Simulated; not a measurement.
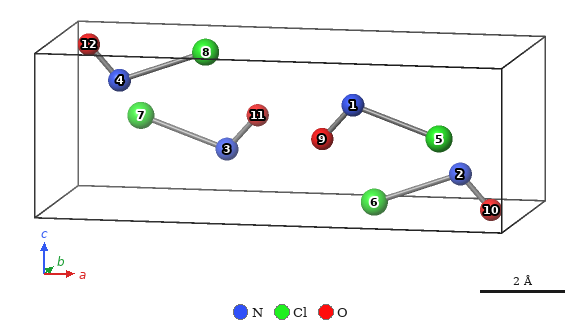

Crystalline NClO (built on the database type) (coarse preliminary run), before the relaxation. Style: ball-and-stick. Shown: the cell of the calculation, slightly off an axis.

Case: structure listed in a database for this formula (Pnma, No. 62).

The calculation used an electronic-structure code, DFT r2SCAN, scalar-relativistic, plane waves, PAW.

The input:
```yaml
crystal:
  lattice:
    - [11.39110384, 0.0, 0.0]
    - [0.0, 5.0600768, 0.0]
    - [0.0, 0.0, 3.97210147]
  atoms:
    - { symbol: "N", position: [0.65824325, 0.25, 0.69732201] }
    - { symbol: "N", position: [0.84175675, 0.75, 0.19732201] }
    - { symbol: "N", position: [0.34175675, 0.75, 0.30267799] }
    - { symbol: "N", position: [0.15824325, 0.25, 0.80267799] }
    - { symbol: Cl, position: [0.84266551, 0.25, 0.50930928] }
    - { symbol: Cl, position: [0.65733449, 0.75, 0.00930928] }
    - { symbol: Cl, position: [0.15733449, 0.75, 0.49069072] }
    - { symbol: Cl, position: [0.34266551, 0.25, 0.99069072] }
    - { symbol: O, position: [0.59252618, 0.25, 0.48523459] }
    - { symbol: O, position: [0.90747382, 0.75, 0.98523459] }
    - { symbol: O, position: [0.40747382, 0.75, 0.51476541] }
    - { symbol: O, position: [0.09252618, 0.25, 0.01476541] }
basis:
  ecutwfc: 500
kpoints:
  mp_grid: { grid: [2, 4, 4] }
hamiltonian:
  xc: r2scan
scf:
  occupations: { method: gaussian, width: 0.1 }
  lower_state_search: "off"
output:
  forces: true
  stress: true
  eigenvalues: true
relax:
  adjacent_minimum: "off"
  f_tol: 0.04
  max_steps: 70
  cell: { stress_tol: 0.4 }
```

Command:
```bash
dft run input.yaml --threads 1 --pin off --max-ram 2560MiB --backend cpu --events-out ev --progress --plain --runs-dir out
```

Q: Where does the relaxation end?

A: Over 3 accepted moves (4 points after the start) the energy falls by 93.4 meV per cell of the calculation. Largest force component: 1.5 eV/Å at the start, 0.013 eV/Å at the end. Pressure: −1.90 GPa at the start and −0.07 GPa at the end. The SCF was repeated once at an unchanged geometry on a basis and grid sized afresh for the cell, which shifted the energy by 1.3 meV per cell of the calculation at most. The largest moves relative to the cell, 0.084 Å, are those of Cl5, Cl6, Cl7 and Cl8. Cl8 goes along [1 0 −3]. By element the largest moves are Cl 0.084 Å, O 0.049 Å, N 0.028 Å. Cell: a 11.391 → 11.359 Å (−0.3 %), b 5.060 → 5.086 Å (+0.5 %), c 3.972 → 4.017 Å (+1.1 %). Volume +1.4 %. Some distances before and after: N1–Cl5 2.230 → 2.271 Å, N1–O9 1.127 → 1.105 Å. The space group stays Pnma (No. 62).

After the run, drawn alike:

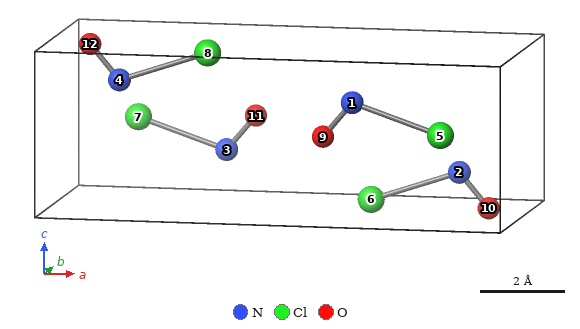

Limits of the set-up: without a dispersion correction the spacing of layers or molecules that only dispersion holds together is unreliable.

The r2SCAN cell relaxation behind this (12 atoms in its input) took 3.2 min of wall time on one thread of Arm Neoverse V1, with a peak memory of 0.97 GiB. The host was shared, and the program was a development build.
